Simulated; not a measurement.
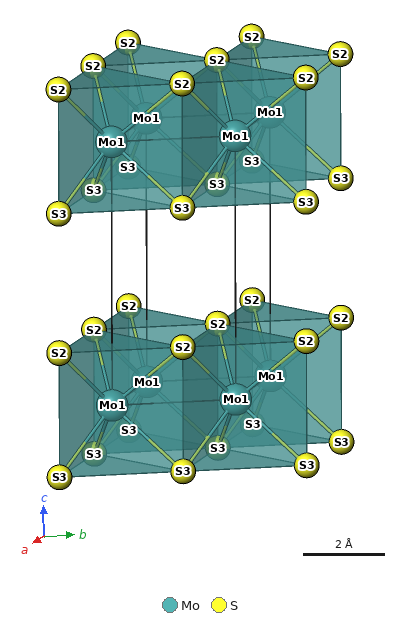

Fig. 1: The input geometry of the first run (polyhedral view of the cell of the calculation, seen slightly off an axis; polyhedra are completed across the faces of the cell; atoms are numbered from 1 in the order of the input).

## What a change does: single-point calculation on MoS2

System: MoS2 (C2, 3 atoms in the cell).
Method of the first run: DFT, PBE, dispersion d3bj, plane waves, PAW, Ueff = 6 eV on Mo d, no spin polarisation.

The structure derives from a Materials Project entry. Text and figures count atoms from 1; the logs count them from 0 in places.

## Input file, the first run
```yaml
crystal:
  lattice:
    - [3.149723997, 0.0, 0.01574862]
    - [-1.5748619985, 2.7277409963, -0.00787431]
    - [0.0332377133, 0.0, 6.6475426602]
  atoms:
    - { symbol: Mo, position: [0.0, 0.0, 0.0] }
    - { symbol: S, position: [0.3333333333, 0.6666666667, 0.2356692374] }
    - { symbol: S, position: [0.3333333333, 0.6666666667, 0.7643307626] }
basis:
  ecutwfc: 420
kpoints:
  mp_grid: { grid: [12, 12, 4] }
hamiltonian:
  xc: pbe
  dispersion: d3bj
  hubbard: { sites: [{ species: Mo, l: d, u_eff: 6.0 }], double_counting: fll }
scf:
  occupations: { method: gaussian, width: 0.05 }
  mixing: { algorithm: anderson, beta: 0.05 }
output:
  forces: true
  eigenvalues: true
  stress: true
```

Launched with:
```bash
dft run input.yaml --threads 1 --pin off --max-ram 2560MiB --backend cpu --events-out ev --progress --plain --runs-dir out
```

Hardware: 1 thread of AMD EPYC (Zen 5), 32 GiB of memory available, shared host.

## Output, shortened to warnings, some set-up lines, iterations and results (the first run)
```
Basis set: ecut = 420 eV, 1115 PW (Γ), exchange–correlation on 48×48×90 points (8 copies of the dense FFT grid, shifted against one another)
Symmetry: 2 space group operations
k-points: 164 of 576 (time reversal used)
Initial density: superposition of atomic densities (chi_scale 0.1, normalization cell, long waves of neutral atoms under a Hubbard term (reshape's long-wave potential 0.11 eV rms, cloud 2.59 Å wide))
[...]
SCF iter   1: F=—  HF=-6757.213293 eV  |F-HF|=—  |Δ(HF+E_count)|=         —  Δρ=6.00e-2  dr2=2.55e0  ethr=3.10e-3  ⟨swp⟩=6.0  Hψ=15860  notcnv=0
SCF iter   2: F=—  HF=-6757.044609 eV  |F-HF|=—  |Δ(HF+E_count)|=   1.69e-1  Δρ=5.34e-2  dr2=1.98e0  ethr=3.10e-3  ⟨swp⟩=1.0  Hψ=4100  notcnv=0  κ⁻¹=1.0e0(r=1)
SCF iter   3: F=—  HF=-6756.551359 eV  |F-HF|=—  |Δ(HF+E_count)|=   4.93e-1  Δρ=2.45e-2  dr2=3.72e-1  ethr=3.10e-3  ⟨swp⟩=2.5  Hψ=5232  notcnv=0  κ⁻¹=1.8e-4(r=2)
SCF iter   4: F=—  HF=-6756.512605 eV  |F-HF|=—  |Δ(HF+E_count)|=   3.88e-2  Δρ=1.94e-2  dr2=1.17e-1  ethr=1.43e-3  ⟨swp⟩=1.8  Hψ=4310  notcnv=0  κ⁻¹=3.4e-6(r=3)
SCF iter   5: F=—  HF=-6756.620550 eV  |F-HF|=—  |Δ(HF+E_count)|=   1.08e-1  Δρ=1.89e-2  dr2=2.88e-1  ethr=4.49e-4  ⟨swp⟩=3.1  Hψ=6299  notcnv=0  κ⁻¹=8.7e-7(r=4)
[... 10 lines ...]
SCF iter  16: F=—  HF=-6756.538417 eV  |F-HF|=—  |Δ(HF+E_count)|=   2.18e-6  Δρ=2.90e-5  dr2=2.04e-7  ethr=1.19e-8  ⟨swp⟩=2.0  Hψ=4779  notcnv=0  κ⁻¹=2.0e-7(r=7)
SCF iter  17: F=—  HF=-6756.538417 eV  |F-HF|=—  |Δ(HF+E_count)|=   5.48e-9  Δρ=2.71e-5  dr2=1.59e-7  ethr=3.85e-10  ⟨swp⟩=4.4  Hψ=9779  notcnv=0  κ⁻¹=4.8e-7(r=7)
SCF iter  18: F=—  HF=-6756.538417 eV  |F-HF|=—  |Δ(HF+E_count)|=   1.39e-7  Δρ=2.16e-5  dr2=1.23e-7  ethr=6.12e-10  ⟨swp⟩=2.0  Hψ=3877  notcnv=0  κ⁻¹=7.9e-7(r=7)
SCF iter  19: F=-6756.538417 eV  HF=-6756.538417 eV  |F-HF|=2.30e-8  |Δ(HF+E_count)|=   7.98e-9  Δρ=1.74e-5  dr2=7.25e-8  ethr=3.85e-10  ⟨swp⟩=4.6  Hψ=9285  notcnv=0
SCF 1 converged in 19 iterations: F = -6756.538417 eV  dr2 = 7.25e-8
SCF converged after 19 iterations
Stability not checked: this state was not tested for a lower state beside it, because the mixer in use, unlike msr1, does not test its closes by its own steps (another_mixer; see scf.mixing.algorithm and scf.lower_state_search)
Free energy (F): -6756.538417 eV
Harris-Foulkes:  -6756.538417 eV  (|F-HF|=2.30e-8)
Internal energy: -6756.538417 eV  (E = F + TS)
E sigma→0 (E₀):  -6756.538417 eV
Fermi energy:    9.849568 eV
--- Per-component energies (eV) ---
  E_band       = -182.224867
  E_kinetic    = 657.159103
  E_local      = -2315.948490  (includes V_loc(G=0)·N_el)
  E_nonlocal   = 199.398178
  E_hartree    = 918.497113
  E_xc         = -378.878514
  E_vxc        = -405.482281  (∫ρ·V_xc dr)
  E_hubbard    = 7.355161  (on-site DFT+U / exact-exchange correction)
  E_vhub       = -0.879449  (the Hubbard potential's part of the band-sum identity)
  E_paw        = -4401.633672  (= ΣΔE_a)
  E_vpaw       = -153.465623  (= ΣTr[D̂ρ^β])
  E_aug_tail   = 0.000039  (compensation charges beyond the density's cutoff)
  E_ewald      = -1441.294419
  E_disp       = -1.192916  (pairwise vdW)
  E_smearing   = -0.000000  (= −TS)
  E_closure    = 0.000000  (closes the sum)
  Σ components = -6756.538417   (vs F -6756.538417, Δ=0.00e0)
--- Forces (eV/Å), atoms counted from 1 ---
  atom   1  Mo    -0.00000000     0.00350269     0.00000000
  atom   2  S     -0.14109047    -0.00175124    -0.02384522
  atom   3  S      0.14109047    -0.00175124     0.02384522
  max |Σ_I F_I| component: 2.06e-7 eV/Å
--- Stress (GPa, compression-positive) ---
        0.413162       0.000000      -1.185717
        0.000000       0.402156       0.000000
       -1.185717       0.000000      -0.206353
  P = ⅓ Tr σ = 0.2030 GPa (2.030 kbar)
Occupation matrices written to [file]
```

The input of the second run differs as follows (lines with − go, lines with + come):
```diff
-  hubbard: { sites: [{ species: Mo, l: d, u_eff: 6.0 }], double_counting: fll }
-  mixing: { algorithm: anderson, beta: 0.05 }
```

Predict how the results change.

The total energies belong to different models, so their difference says nothing on which is more stable or more accurate. The pressure goes from 0.20 to 0.01 GPa. The SCF takes 7 iterations against 19. On the same kind of shared host the second run took about 0.43 times as long. The two runs start from different initial densities, which also moves the count.

## Output, shortened to warnings, some set-up lines, iterations and results (the second run)
```
Basis set: ecut = 420 eV, 1115 PW (Γ), exchange–correlation on 48×48×90 points (8 copies of the dense FFT grid, shifted against one another)
Symmetry: 2 space group operations
k-points: 164 of 576 (time reversal used)
Initial density: superposition of atomic densities (neutral atoms: chi_scale 0, normalization atom), corrected by the library's trained network
[...]
SCF iter   1: F=—  HF=-6763.944543 eV  |F-HF|=—  |Δ(HF+E_count)|=         —  Δρ=5.40e-3  dr2=7.51e-3  ethr=1.77e-3  ⟨swp⟩=6.0  Hψ=15394  notcnv=0
SCF iter   2: F=—  HF=-6763.951299 eV  |F-HF|=—  |Δ(HF+E_count)|=   6.76e-3  Δρ=4.22e-3  dr2=1.98e-2  ethr=2.89e-5  ⟨swp⟩=2.2  Hψ=6256  notcnv=0
SCF iter   3: F=—  HF=-6763.950404 eV  |F-HF|=—  |Δ(HF+E_count)|=   8.95e-4  Δρ=2.75e-3  dr2=6.17e-3  ethr=2.89e-5  ⟨swp⟩=2.0  Hψ=4568  notcnv=0
SCF iter   4: F=—  HF=-6763.950997 eV  |F-HF|=—  |Δ(HF+E_count)|=   5.94e-4  Δρ=9.91e-4  dr2=6.50e-4  ethr=2.37e-5  ⟨swp⟩=1.0  Hψ=2792  notcnv=0
SCF iter   5: F=—  HF=-6763.951183 eV  |F-HF|=—  |Δ(HF+E_count)|=   1.86e-4  Δρ=2.00e-4  dr2=1.63e-5  ethr=2.50e-6  ⟨swp⟩=2.1  Hψ=3447  notcnv=0
SCF iter   6: F=—  HF=-6763.951184 eV  |F-HF|=—  |Δ(HF+E_count)|=   9.75e-7  Δρ=2.98e-5  dr2=4.52e-7  ethr=6.27e-8  ⟨swp⟩=2.2  Hψ=4250  notcnv=0
SCF iter   7: F=-6763.951185 eV  HF=-6763.951185 eV  |F-HF|=2.53e-8  |Δ(HF+E_count)|=   4.97e-7  Δρ=4.43e-6  dr2=4.04e-9  ethr=3.85e-10  ⟨swp⟩=7.0  Hψ=14035  notcnv=0
SCF 1 converged in 7 iterations: F = -6763.951185 eV  dr2 = 4.04e-9
SCF converged after 7 iterations
Free energy (F): -6763.951185 eV
Harris-Foulkes:  -6763.951185 eV  (|F-HF|=2.53e-8)
Internal energy: -6763.951185 eV  (E = F + TS)
E sigma→0 (E₀):  -6763.951185 eV
Fermi energy:    10.279124 eV
--- Per-component energies (eV) ---
  E_band       = -181.902035
  E_kinetic    = 656.904743
  E_local      = -2315.171912  (includes V_loc(G=0)·N_el)
  E_nonlocal   = 199.244422
  E_hartree    = 917.977140
  E_xc         = -378.834531
  E_vxc        = -405.429093  (∫ρ·V_xc dr)
  E_paw        = -4401.583749  (= ΣΔE_a)
  E_vpaw       = -153.404118  (= ΣTr[D̂ρ^β])
  E_aug_tail   = 0.000038  (compensation charges beyond the density's cutoff)
  E_ewald      = -1441.294419
  E_disp       = -1.192916  (pairwise vdW)
  E_smearing   = -0.000000  (= −TS)
  E_closure    = 0.000000  (closes the sum)
  Σ components = -6763.951185   (vs F -6763.951185, Δ=0.00e0)
--- Forces (eV/Å), atoms counted from 1 ---
  atom   1  Mo    -0.00000000     0.00361720     0.00000000
  atom   2  S     -0.14874937    -0.00180874     0.00453767
  atom   3  S      0.14874937    -0.00180874    -0.00453767
  max |Σ_I F_I| component: 2.89e-7 eV/Å
--- Stress (GPa, compression-positive) ---
        0.007466       0.000000      -1.254823
        0.000000      -0.003191      -0.000000
       -1.254822      -0.000000       0.027553
  P = ⅓ Tr σ = 0.0106 GPa (0.106 kbar)
```

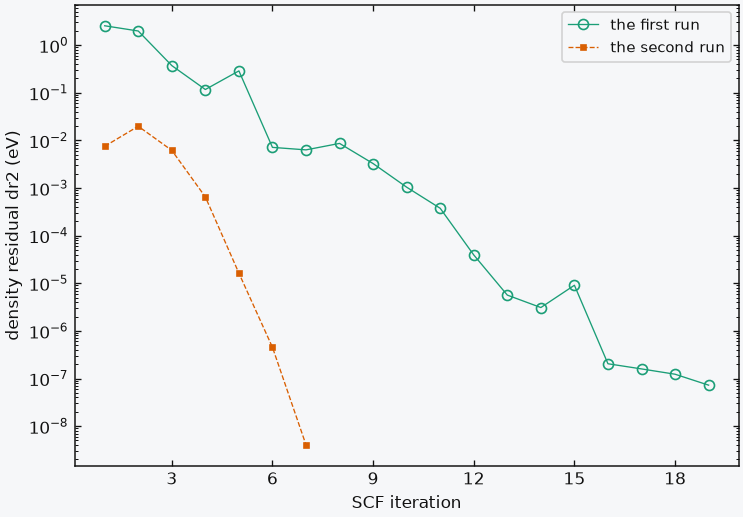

Fig. 2: Convergence of the two runs: density residual dr2 against the SCF iteration. The first run takes 19 iterations in all, and the second run takes 7.

## The two runs side by side

| quantity | the first run | the second run |
| --- | --- | --- |
| outcome | converged | converged |
| free energy per atom (eV) | −2252.1795 | −2254.6504 |
| gap on the mesh (eV) | 1.18 | 1.21 |
| pressure (GPa) | 0.20 | 0.01 |
| largest force (eV/Å) | 0.143 | 0.149 |
| SCF iterations | 19 | 7 |
| irreducible k-points | 164 | 164 |
| plane waves at Γ | 1115 | 1115 |
| wall time (shared host) | 8.5 s | 3.7 s |
